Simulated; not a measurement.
# CdSe (Cadmoselite) (P6_3mc): a series of runs

The runs below take CdSe (Cadmoselite) through single point, equation of state, with PBEsol.

Everything below comes from runs of the program. Logs are shortened: lines on timing, memory, paths and dates and some standing lists are left out, and cuts for length are marked.

## 1. Starting point

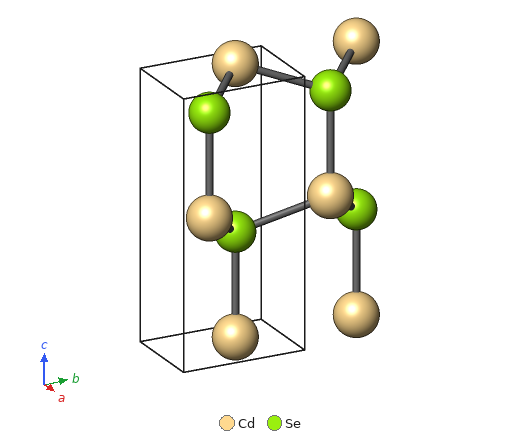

The structure, seen slightly off an axis (cadmium orange, selenium green).

## 2. Single point, PBEsol, 26.42 Å³/atom (volume scaled by 0.94)

File input.yaml:

```yaml
crystal:
  lattice:
    - [4.2122202675, 0.0, 0.0]
    - [-2.1061101337, 3.647889758, 0.0]
    - [0.0, 0.0, 6.8766944832]
  atoms:
    - { symbol: Cd, position: [0.6666666667, 0.3333333333, 0.5] }
    - { symbol: Cd, position: [0.3333333333, 0.6666666667, 0.0] }
    - { symbol: Se, position: [0.6666666667, 0.3333333333, 0.885] }
    - { symbol: Se, position: [0.3333333333, 0.6666666667, 0.385] }
kpoints:
  mp_grid: { grid: [7, 7, 4] }
scf:
  occupations: { method: fermi_dirac, width: 0.05 }
hamiltonian:
  xc: pbesol
  pseudopotentials: { kind: all_electron, lapw: { basis_error: 0.002 } }
output:
  forces: true
  stress: true
  eigenvalues: true
```

Potentials or basis: all-electron LAPW, scalar-relativistic.

On the command line:

```
$ dft run input.yaml --threads 2 --pin off --max-ram 6144MiB --backend cpu --events-out ev --progress --plain --runs-dir out
```

Output:

```text
Warning: RAYON_NUM_THREADS=2 ignored (pool sized by the plan → 2); use --threads N
LAPW: plane waves up to 8.437 Å⁻¹, error target 2.0e-3 eV per atom; small_component_spin mean_spin; Se in spheres of 1.228 Å, 24 of its electrons in bands, Dirac shells []; Cd in spheres of 1.329 Å, 20 of its electrons in bands, Dirac shells [] (how accurate: hamiltonian.pseudopotentials.lapw.basis_error, Limitations)
Engine: dft, x86_64-unknown-linux-gnu
Pseudopotentials: kind: all_electron
Pseudopotential: Cd, LAPW, valence charge 20, lapw/all_electron/scalar/gaussian/Cd, Koelling and Harmon's equation, gaussian nucleus
Pseudopotential: Se, LAPW, valence charge 24, lapw/all_electron/scalar/gaussian/Se, Koelling and Harmon's equation, gaussian nucleus
Functional definition: PBEsol
  exchange = pbesol_x
  correlation = pbesol_c
Crystal: 4 atoms, lattice volume = 105.665 Å³
Basis set: ecut = 271.1971657054856 eV, 1099 PW (Γ), exchange–correlation at level 2
Bands: 53, of which v1, the nominal top of the filled ones, is band 44 counted from 1 (43 counted from 0)
Symmetry: 12 space group operations
Space group: P63mc (ITA 186), of the structure as read, at distance tolerance 4.7e-5 Å
k-points: 24 of 196 (time reversal used)
Non-local potential: Cd, projectors of the file, none
Non-local potential: Se, projectors of the file, none
Initial density: superposition of atomic densities (chi_scale 0.1, normalization cell, long waves kept (reshape's long-wave potential 0.00 eV rms))
Initial wavefunctions: plane waves of lowest kinetic energy (no species holds an atomic orbital)
Functional: x = pbesol(κ = 0.804, μ = 0.12345679012345678), c = pbesol(β = 0.046)
iter 1 solved again at ethr=2.00e-3 eV; its pass at ethr=1.00e-1 eV (dr2=1.76e0 eV) is discarded
SCF iter   1: F=—  HF=-436494.647261 eV  |F-HF|=—  |Δ(HF+E_count)|=         —  Δρ=2.90e-2  dr2=1.76e0  ethr=2.00e-3  ⟨swp⟩=2.0  Hψ=7910  notcnv=0
preconditioner: auto → Resta (q_TF=auto, 2.646 Å⁻¹)  ε∞=4.1  [insulator: Δε(μ)=1.086 eV  Ē_g=12.342 eV  σ=0.050 eV  W_gap=1.00  n_scr=34 (ndim 8)  ℏωp=21.7 eV  f_vac=0.201  D(μ)=0.00/eV (n_scr^D=0)  ε∞_Penn≈4.1]
SCF iter   2: F=—  HF=-436494.023582 eV  |F-HF|=—  |Δ(HF+E_count)|=   6.24e-1  Δρ=1.33e-2  dr2=3.47e-1  ethr=2.00e-3  ⟨swp⟩=2.0  Hψ=3865  notcnv=0
SCF iter   3: F=—  HF=-436493.948573 eV  |F-HF|=—  |Δ(HF+E_count)|=   7.50e-2  Δρ=6.86e-3  dr2=9.33e-2  ethr=3.95e-4  ⟨swp⟩=2.0  Hψ=3822  notcnv=0
iter 4 solved again at ethr=5.77e-6 eV; its pass at ethr=1.06e-4 eV (dr2=5.08e-3 eV) is discarded
SCF iter   4: F=—  HF=-436493.926548 eV  |F-HF|=—  |Δ(HF+E_count)|=   2.20e-2  Δρ=1.88e-3  dr2=5.07e-3  ethr=5.77e-6  ⟨swp⟩=2.0  Hψ=6448  notcnv=0
SCF iter   5: F=—  HF=-436493.927294 eV  |F-HF|=—  |Δ(HF+E_count)|=   7.46e-4  Δρ=4.17e-4  dr2=1.93e-4  ethr=5.76e-6  ⟨swp⟩=2.0  Hψ=3650  notcnv=0
SCF iter   6: F=—  HF=-436493.927515 eV  |F-HF|=—  |Δ(HF+E_count)|=   2.22e-4  Δρ=1.83e-4  dr2=5.67e-5  ethr=2.20e-7  ⟨swp⟩=3.0  Hψ=3751  notcnv=0
SCF iter   7: F=—  HF=-436493.927580 eV  |F-HF|=—  |Δ(HF+E_count)|=   6.43e-5  Δρ=8.49e-5  dr2=1.35e-5  ethr=6.44e-8  ⟨swp⟩=3.0  Hψ=3779  notcnv=0
SCF iter   8: F=—  HF=-436493.927616 eV  |F-HF|=—  |Δ(HF+E_count)|=   3.61e-5  Δρ=1.97e-5  dr2=8.17e-7  ethr=1.53e-8  ⟨swp⟩=3.0  Hψ=3913  notcnv=0
SCF iter   9: F=-436493.927617 eV  HF=-436493.927617 eV  |F-HF|=4.67e-8  |Δ(HF+E_count)|=   9.75e-7  Δρ=6.32e-6  dr2=8.24e-8  ethr=9.29e-10  ⟨swp⟩=3.0  Hψ=3862  notcnv=0
SCF 1 converged in 9 iterations: F = -436493.927617 eV  dr2 = 8.24e-8
SCF converged after 9 iterations
Free energy (F): -436493.927617 eV
Harris-Foulkes:  -436493.927617 eV  (|F-HF|=4.67e-8)
Internal energy: -436493.927603 eV  (E = F + TS)
E sigma→0 (E₀):  -436493.927610 eV
Entropy (-TS):   -0.000014 eV (-0.003 meV/atom)
Fermi energy:    9.394046 eV
--- Per-component energies (eV) ---
  E_band       = -4120.285756
  E_kinetic    = 454069.827343
  E_xc         = -12978.821351
  E_electrostatic = -877584.933595  (all electrons and nuclei)
  E_smearing   = -0.000014  (= −TS)
  E_closure    = 0.000000  (closes the sum)
  E_atoms      = -436481.675030  (free atoms, spherical and without spin; not in F)
  Σ components = -436493.927617   (vs F -436493.927617, Δ=0.00e0)
  Basis errors (estimates in eV, not in F): energy 8.4e-4 per atom: plane waves 7.8e-4 (4.7e-4 summed), levels above the bands 5.9e-76, relativity 2.4e-8, radial functions 5.5e-5, core shells 1.7e-6; eigenvalues (radial functions only) 1.5e-6; not estimated: angular momenta, meshes, grids; target (lapw.basis_error) 2.0e-3; muffin-tin radii Se 1.228 Å, Cd 1.329 Å
--- Forces (eV/Å), atoms counted from 1 ---
  atom   1  Cd     0.00000000     0.00000000     0.33224986
  atom   2  Cd     0.00000000    -0.00000000     0.33224986
  atom   3  Se     0.00000000     0.00000000    -0.33222449
  atom   4  Se     0.00000000    -0.00000000    -0.33222449
  max |Σ_I F_I| component: 5.07e-5 eV/Å
--- Stress (GPa, compression-positive) ---
        4.821883       0.000000       0.000000
        0.000000       4.821883       0.000000
       -0.000000      -0.000000       2.151328
  P = ⅓ Tr σ = 3.9317 GPa (39.317 kbar)
--- Band table (eV; the first three rows and the last of 24) ---
  k-point 0: bands = ["-197.7187", "-197.7187", "-137.3864", "-137.3864", "-137.3864", "-137.3864", "-137.3777", "-137.3777", "-92.6289", "-92.6289", "-53.7319", "-53.7319", "-53.7318", "-53.7318", "-53.7297", "-53.7293", "-37.8268", "-37.8268", "-37.8268", "-37.8268", "-37.8171", "-37.8170", "-37.8164", "-37.8164", "-37.8163", "-37.8163", "-3.9856", "-3.5538", "0.8613", "0.8613", "0.9268", "0.9268", "0.9366", "1.2934", "1.2934", "1.3732", "1.3732", "1.6986", "4.3386", "8.2019", "8.2019", "8.9810", "9.0150", "9.0150", "9.7163", "11.0891", "14.8142", "14.8142", "15.0792", "16.0020", "16.0020", "16.8055", "18.3474"]
  k-point 1: bands = ["-197.7187", "-197.7187", "-137.3864", "-137.3864", "-137.3864", "-137.3864", "-137.3777", "-137.3777", "-92.6289", "-92.6289", "-53.7319", "-53.7319", "-53.7319", "-53.7319", "-53.7296", "-53.7294", "-37.8268", "-37.8268", "-37.8268", "-37.8268", "-37.8170", "-37.8170", "-37.8164", "-37.8164", "-37.8163", "-37.8163", "-3.9222", "-3.6162", "0.8683", "0.8683", "0.9145", "0.9145", "0.9784", "1.3074", "1.3074", "1.3638", "1.3638", "1.4634", "4.9352", "7.7483", "8.3122", "8.3122", "8.8862", "8.8862", "10.7873", "11.2027", "14.6174", "14.8977", "14.8977", "15.7015", "15.7015", "16.0450", "18.4305"]
  k-point 2: bands = ["-197.7187", "-197.7187", "-137.3864", "-137.3864", "-137.3864", "-137.3864", "-137.3777", "-137.3777", "-92.6289", "-92.6289", "-53.7319", "-53.7319", "-53.7319", "-53.7319", "-53.7295", "-53.7295", "-37.8268", "-37.8268", "-37.8268", "-37.8268", "-37.8170", "-37.8170", "-37.8164", "-37.8164", "-37.8164", "-37.8164", "-3.7688", "-3.7688", "0.8888", "0.8888", "0.8888", "0.8888", "1.1422", "1.1422", "1.3379", "1.3379", "1.3379", "1.3379", "6.2379", "6.2379", "8.5900", "8.5900", "8.5900", "8.5900", "11.3641", "11.3641", "14.8103", "14.8103", "15.2060", "15.2060", "15.2060", "15.2060", "19.0253"]
  k-point 23: bands = ["-197.7187", "-197.7187", "-137.3864", "-137.3864", "-137.3864", "-137.3864", "-137.3777", "-137.3777", "-92.6289", "-92.6289", "-53.7321", "-53.7321", "-53.7321", "-53.7321", "-53.7295", "-53.7295", "-37.8269", "-37.8269", "-37.8269", "-37.8269", "-37.8169", "-37.8169", "-37.8164", "-37.8164", "-37.8163", "-37.8163", "-3.4394", "-3.4394", "1.0632", "1.0632", "1.0862", "1.0862", "1.2612", "1.2612", "1.3219", "1.3219", "1.7879", "1.7879", "4.5597", "4.5597", "6.3684", "6.3684", "7.7739", "7.7739", "12.7659", "12.7659", "14.7319", "14.7319", "15.3076", "15.3076", "17.0853", "17.0853", "18.9533"]
```

Wall time 36 s (2 threads of AMD EPYC 7R43 (Zen 3), shared host); peak memory 0.49 GiB.

Results:

```
Free energy            : -436493.9276 eV
Pressure               : 3.9 GPa
Largest force          : 0.332 eV/Å
Band gap on the k mesh : 0.70 eV, direct
```

## 3. Single point, PBEsol, 26.98 Å³/atom (volume scaled by 0.96)

input.yaml, as its differences from that of step 2:

```diff
@@ -2,5 +2,5 @@
   lattice:
-    - [4.2122202675, 0.0, 0.0]
-    - [-2.1061101337, 3.647889758, 0.0]
-    - [0.0, 0.0, 6.8766944832]
+    - [4.2418847678, 0.0, 0.0]
+    - [-2.1209423839, 3.6735799689, 0.0]
+    - [0.0, 0.0, 6.9251235047]
   atoms:
```

Potentials or basis: all-electron LAPW, scalar-relativistic.

On the command line:

```
$ dft run input.yaml --threads 2 --pin off --max-ram 6144MiB --backend cpu --events-out ev --progress --plain --runs-dir out
```

Wall time 39 s (2 threads of AMD EPYC 7R43 (Zen 3), shared host); peak memory 0.49 GiB.

Results (log left out):

| Quantity | Value |
| --- | --- |
| Free energy | -436493.9727 eV |
| Pressure | 2.5 GPa |
| Largest force | 0.308 eV/Å |
| Band gap on the k mesh | 0.66 eV, direct |

## 4. Single point, PBEsol, 27.54 Å³/atom (volume scaled by 0.98)

input.yaml, as its differences from that of step 3:

```diff
@@ -2,5 +2,5 @@
   lattice:
-    - [4.2418847678, 0.0, 0.0]
-    - [-2.1209423839, 3.6735799689, 0.0]
-    - [0.0, 0.0, 6.9251235047]
+    - [4.27114007, 0.0, 0.0]
+    - [-2.135570035, 3.6989158038, 0.0]
+    - [0.0, 0.0, 6.9728844864]
   atoms:
```

On the command line:

```
$ dft run input.yaml --threads 2 --pin off --max-ram 6144MiB --backend cpu --events-out ev --progress --plain --runs-dir out
```

Wall time 38 s (2 threads of AMD EPYC 7R43 (Zen 3), shared host); peak memory 0.5 GiB.

It converged, with:

```
Free energy            : -436493.9993 eV
Pressure               : 1.3 GPa
Largest force          : 0.286 eV/Å
Band gap on the k mesh : 0.62 eV, direct
```

## 5. Single point, PBEsol, 28.10 Å³/atom

input.yaml, as its differences from that of step 4:

```diff
@@ -2,5 +2,5 @@
   lattice:
-    - [4.27114007, 0.0, 0.0]
-    - [-2.135570035, 3.6989158038, 0.0]
-    - [0.0, 0.0, 6.9728844864]
+    - [4.3, 0.0, 0.0]
+    - [-2.15, 3.7239092363, 0.0]
+    - [0.0, 0.0, 7.02]
   atoms:
```

On the command line:

```
$ dft run input.yaml --threads 2 --pin off --max-ram 6144MiB --backend cpu --events-out ev --progress --plain --runs-dir out
```

It took 39 s on 2 threads of AMD EPYC 7R43 (Zen 3), shared host; peak memory 0.49 GiB.

The run converged. Its results:

```
Free energy            : -436494.0093 eV
Pressure               : 0.2 GPa
Largest force          : 0.265 eV/Å
Band gap on the k mesh : 0.58 eV, direct
```

## 6. Single point, PBEsol, 28.66 Å³/atom (volume scaled by 1.02)

input.yaml, as its differences from that of step 5:

```diff
@@ -2,5 +2,5 @@
   lattice:
-    - [4.3, 0.0, 0.0]
-    - [-2.15, 3.7239092363, 0.0]
-    - [0.0, 0.0, 7.02]
+    - [4.3284776511, 0.0, 0.0]
+    - [-2.1642388256, 3.7485716056, 0.0]
+    - [0.0, 0.0, 7.0664914211]
   atoms:
```

Potentials or basis: all-electron LAPW, scalar-relativistic.

On the command line:

```
$ dft run input.yaml --threads 2 --pin off --max-ram 6144MiB --backend cpu --events-out ev --progress --plain --runs-dir out
```

It took 32 s on 2 threads of AMD EPYC 7R43 (Zen 3), shared host; peak memory 0.48 GiB.

It converged, with:

```yaml
Free_energy: -436494.0048 eV
Pressure: -0.8 GPa
Largest_force: 0.246 eV/Å
Band_gap_on_the_k_mesh: 0.54 eV, direct
```

## 7. Single point, PBEsol, 29.23 Å³/atom (volume scaled by 1.04)

input.yaml, as its differences from that of step 6:

```diff
@@ -2,5 +2,5 @@
   lattice:
-    - [4.3284776511, 0.0, 0.0]
-    - [-2.1642388256, 3.7485716056, 0.0]
-    - [0.0, 0.0, 7.0664914211]
+    - [4.3565854364, 0.0, 0.0]
+    - [-2.1782927182, 3.7729136617, 0.0]
+    - [0.0, 0.0, 7.1123790148]
   atoms:
```

On the command line:

```
$ dft run input.yaml --threads 2 --pin off --max-ram 6144MiB --backend cpu --events-out ev --progress --plain --runs-dir out
```

Wall time 35 s (2 threads of AMD EPYC 7R43 (Zen 3), shared host); peak memory 0.48 GiB.

Results (log left out):

```yaml
Free_energy: -436493.9869 eV
Pressure: -1.7 GPa
Largest_force: 0.228 eV/Å
Band_gap_on_the_k_mesh: 0.50 eV, direct
```

## 8. Single point, PBEsol, 29.79 Å³/atom (volume scaled by 1.06)

input.yaml, as its differences from that of step 7:

```diff
@@ -2,5 +2,5 @@
   lattice:
-    - [4.3565854364, 0.0, 0.0]
-    - [-2.1782927182, 3.7729136617, 0.0]
-    - [0.0, 0.0, 7.1123790148]
+    - [4.3843351364, 0.0, 0.0]
+    - [-2.1921675682, 3.7969456069, 0.0]
+    - [0.0, 0.0, 7.1576820134]
   atoms:
```

On the command line:

```
$ dft run input.yaml --threads 2 --pin off --max-ram 6144MiB --backend cpu --events-out ev --progress --plain --runs-dir out
```

Run time: 37 s. Hardware: 2 threads of AMD EPYC 7R43 (Zen 3), shared host; peak memory 0.48 GiB.

Results (log left out):

| Property | Result |
| --- | --- |
| Free energy | -436493.9572 eV |
| Pressure | -2.5 GPa |
| Largest force | 0.211 eV/Å |
| Band gap on the k mesh | 0.46 eV, direct |

## 9. Equation of state, PBEsol

Potentials or basis: all-electron LAPW, scalar-relativistic.

This step only gathers the single runs of the series.

Results:

```yaml
Equilibrium_volume: 28.20 Å³/atom
Bulk_modulus_at_fixed_shape_and_positions: 52 GPa
Pressure_derivative_of_the_bulk_modulus: 4.6
```

Energy against volume, from the lowest point:
```
volume (Å³/atom)  energy (meV/atom)
          26.416              20.43
          26.978               9.16
          27.540               2.52
          28.102               0.00
          28.665               1.14
          29.227               5.62
          29.789              13.02
```

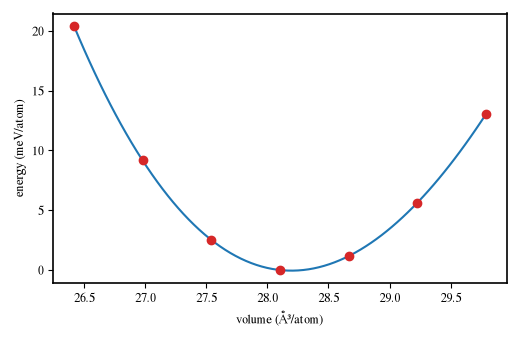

Energy against volume with the fitted curve.

Caveat: the cell was scaled at fixed shape and fractional positions, which overstates the stiffness of a crystal with free parameters, most of all of layers and chains.
